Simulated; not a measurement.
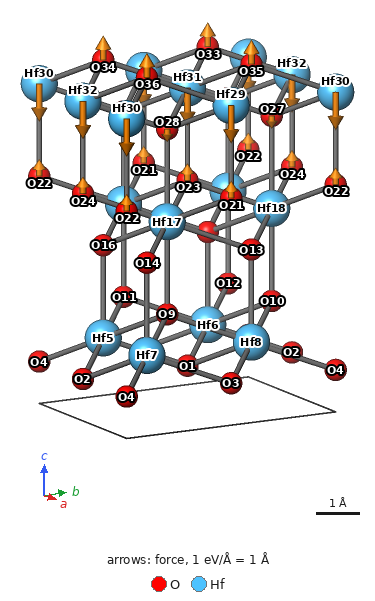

Starting geometry of a slab of composition HfO2 (cut from the Fm-3m phase) with the computed forces as orange arrows. Style: ball-and-stick. Shown: the cell of the calculation, outlined in the plane, without the vacuum, slightly off an axis.

Case: clean slab, lower planes held. The slab is the (1 1 1) face of HfO2. 16 atoms are held fixed.

The calculation used an electronic-structure code, DFT PBE, scalar-relativistic, plane waves, PAW. Set-up: plane-wave cutoff 420 eV; k-point mesh 3 × 3 × 1; occupations gaussian; smearing width 0.05 eV; no spin polarisation; dipole correction; atoms relaxed in a fixed cell; force threshold 0.03 eV/Å; at most 70 steps.

Q: What follows when this structure is relaxed?

A: It isn't relaxed: the largest force vector, on Hf atoms, is 0.91 eV/Å. The final displacements follow the starting forces only in part (cosine between the two patterns 0.68). After 4 geometry steps the energy has fallen by 0.141 eV per cell of the calculation. The largest force component left free by the constraints goes from 0.91 to 0.00041 eV/Å. The largest moves, 0.059 Å, are those of Hf atoms. Largest moves by element: Hf 0.059 Å, O 0.058 Å. The cell stays as it was. Near-neighbour distances that change, for instance: Hf–O 2.207 → 2.150 Å, Hf–O 2.207 → 2.226 Å.

A run of the PBE relaxation behind this (36 atoms in its input) took 50 s of wall time on 4 threads of AMD EPYC 9R45 (Zen 5), with a peak memory of 3.6 GiB. Launch command: `dft run input.yaml --threads 4 --pin off --max-ram 10240MiB --backend cpu --events-out ev --progress --plain --runs-dir out`. The host was shared with other jobs. The program was a development build.
